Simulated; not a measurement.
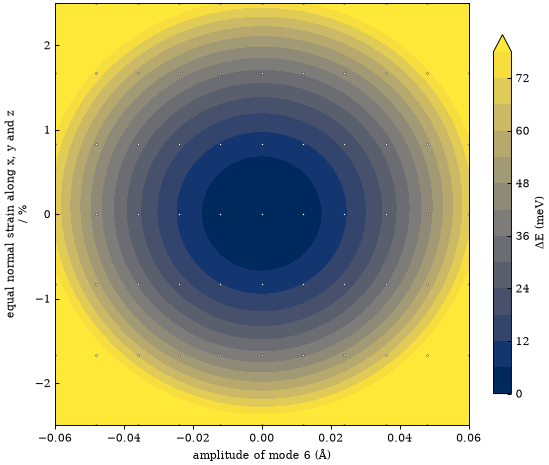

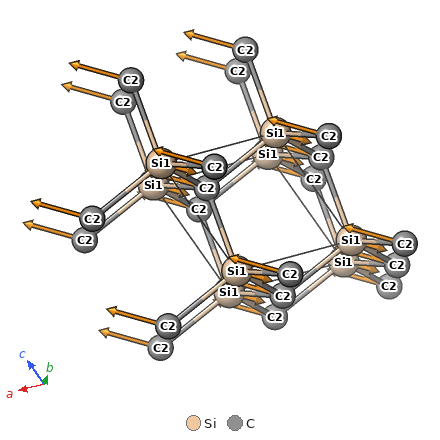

Energy landscape of SiC (F-43m, No. 216; 2 atoms in the cell). 
- The energy is mapped over a normal mode and a strain (zone-centre modes of the 2-atom cell of this scan).
- The first coordinate is: amplitude of mode 6 (786 cm⁻¹), largest displacement in the unstrained cell; the second: equal normal strain along x, y and z.
- Nothing is relaxed (the pattern is fixed in fractional coordinates).
- Grid: 11 × 7 points; 42 points were computed and 35 follow by symmetry.
- Points are written as (first, second).
- Energies: meV per cell, counted from the lowest grid point.
- These are results of DFT PBEsol, scalar-relativistic, plane waves, PAW, not measurements. Settings: cutoff 520 eV, k-mesh 10×10×10, gaussian smearing 0.05 eV, no spin polarisation.

Drawn: filled contours, dots at the grid points, one colour for all values above the top of the scale. Between grid points the surface is interpolated. The second picture is the structure at the lowest point

Q: Summarise what can be read from the map.

A: The lowest grid point is at (0.000 Å, 0.00 %). No other kind of well shows on this grid. The highest grid point, (−0.060 Å, −2.50 %), lies 166 meV above the lowest. The gap on the k-mesh is 1.2 eV at the lowest point and runs from 0.8 to 1.3 eV over the map.

The values on the grid:

```csv
"second ↓, first →",−0.060,−0.048,−0.036,−0.024,−0.012,0.000,0.012,0.024,0.036,0.048,0.060
2.50,137,115,97,85,77,75,77,85,97,115,137
1.67,99,76,58,45,37,34,37,45,58,76,99
0.83,76,52,33,19,11,9,11,19,33,52,76
0.00,70,45,25,11,3,0,3,11,25,45,70
−0.83,82,56,35,21,12,9,12,21,35,56,82
−1.67,114,86,65,50,41,38,41,50,65,86,114
−2.50,166,137,115,99,90,87,90,99,115,137,166
```

The whole map (42 points run) took 2.3 min on 1 thread of Arm Neoverse V2, with other jobs on the host.

PAW datasets: the set soft_1.
